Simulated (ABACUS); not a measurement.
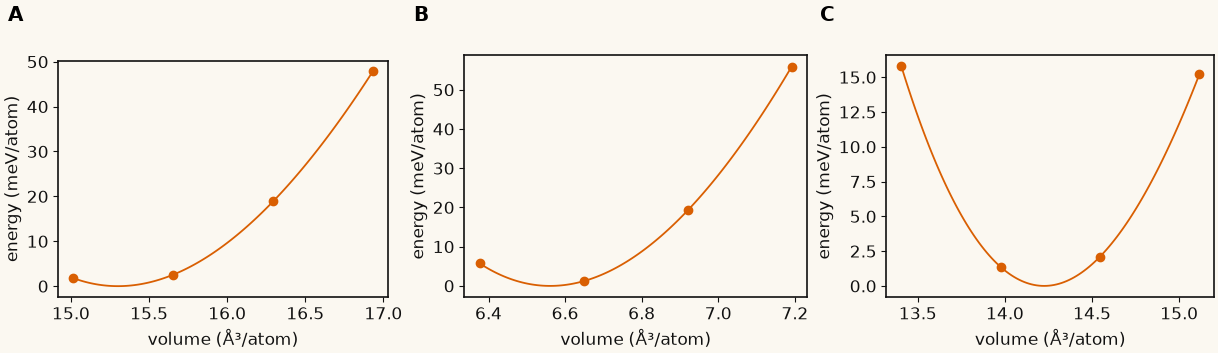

Each panel shows the energy against volume for one of these solids: BN, Pnma (No. 62); CaC₂, I4/mmm (No. 139); HPbNO₄, Pmmn (No. 59).

Calculation (ABACUS 3.10.1): DFT in plane waves or numerical atomic orbitals with pseudopotentials, no spin polarisation; energies at scaled volumes of the given cell, shape and fractions fixed, counted from the fit's minimum, third-order Birch-Murnaghan fit. Level: LDA.

Which panel belongs to which solid?

A is CaC₂ (energy from 1.78 meV/atom to 47.86 meV/atom, V0 15.3 Å³/atom, B0 104 GPa); B is BN (energy from 1.23 meV/atom to 55.92 meV/atom, V0 6.561 Å³/atom, B0 341 GPa); C is HPbNO₄ (energy from 1.36 meV/atom to 15.77 meV/atom, V0 14.22 Å³/atom, B0 96.8 GPa).

For BN, limits of the calculation: the atomic fractions, and in a volume scan the shape, are frozen while scaling, which makes layered, chain and framework solids too stiff.

For CaC₂, limits of the calculation: the atomic fractions, and in a volume scan the shape, are frozen while scaling, which makes layered, chain and framework solids too stiff.

For HPbNO₄, limits of the calculation: home made orbitals; spin-orbit coupling left out, heavy elements; the atomic fractions, and in a volume scan the shape, are frozen while scaling, which makes layered, chain and framework solids too stiff.

Run times: 13 of the runs behind this (LDA equation of state; inputs of 3 to 14 atoms) took 11 to 55 s of wall time each (median 18 s), on 4 to 8 MPI ranks of various AMD EPYC and Intel Xeon processors. The hosts were shared with other jobs.
